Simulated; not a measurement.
What is the Fermi surface of ZrNi (Cmcm)?

Input

```yaml
crystal:
  lattice:
    - [1.634, -4.9685, 0.0]
    - [1.634, 4.9685, 0.0]
    - [0.0, 0.0, 4.101]
  atoms:
    - { symbol: Zr, position: [0.6391, 0.3609, 0.25] }
    - { symbol: Zr, position: [0.3609, 0.6391, 0.75] }
    - { symbol: Ni, position: [0.9183, 0.0817, 0.25], spin: 2.0 }
    - { symbol: Ni, position: [0.0817, 0.9183, 0.75], spin: 2.0 }
basis:
  ecutwfc: 420
kpoints:
  mp_grid: { grid: [12, 12, 10] }
hamiltonian:
  xc: pbe
scf:
  occupations: { method: gaussian, width: 0.05 }
output:
  forces: true
  eigenvalues: true
  eigenstates:
    nscf_kmesh: { grid: [20, 20, 16] }
    top_band: c6
    de_dk: true
    localisation: true
  stress: true
  populations: true
checkpoint:
  write: ck
  compress: false
  write_wavefunctions: false
  write_every: 100000
magnetization:
  spin_polarized: true
```

Command:

```sh
dft run input.yaml --threads 1 --pin off --max-ram 3072MiB --backend cpu --events-out ev --progress --plain --runs-dir out
```

Computed with DFT PBE, scalar-relativistic, plane waves, PAW; levels and slopes on a dense k mesh at the converged density. Started with collinear moments, which vanished: the result is non-magnetic and both spins have the same bands. The levels come from a k mesh of 20×20×16 points. Cell and positions as given, without relaxation.

Three bands cross the Fermi level; this is a three-dimensional metal. The density of states at the Fermi level is 2.4 states/eV per primitive cell. The intraband plasma frequencies along the cartesian axes x, y and z of the cell as given are 3.4, 3.3 and 2.8 eV.

Band 29: one hole pocket centred at Γ (0.28 % of the zone); mean Fermi speed 2.6 × 10⁵ m/s.
Band 30: one open hole tube parallel to Γ–Y; mean Fermi speed 3.6 × 10⁵ m/s; weight Zr (52 %) and Ni (48 %).
Band 31: one open electron tube parallel to Γ–Y; mean Fermi speed 3.1 × 10⁵ m/s; weight Zr (52 %) and Ni (48 %).
Weights are shares of the states' density in the atoms' Voronoi cells.

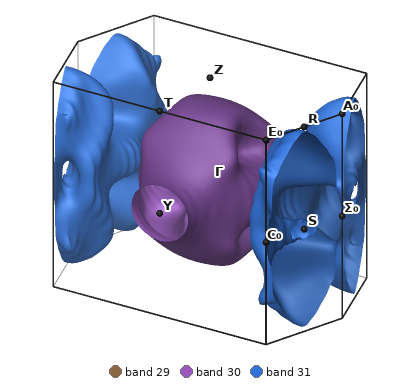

Each colour is one band. The brighter face of a sheet looks towards empty states.

Spin-orbit coupling is left out; with Zr it can split, shift or remove sheets. The mesh is coarse (steps of 0.10 Å⁻¹). Necks and pockets thinner than about two mesh steps aren't resolved, so separate pockets may in truth be joined.

Time for the whole run: 5 min on 1 thread of Arm Neoverse V2 (shared host), peak memory 2 GiB.
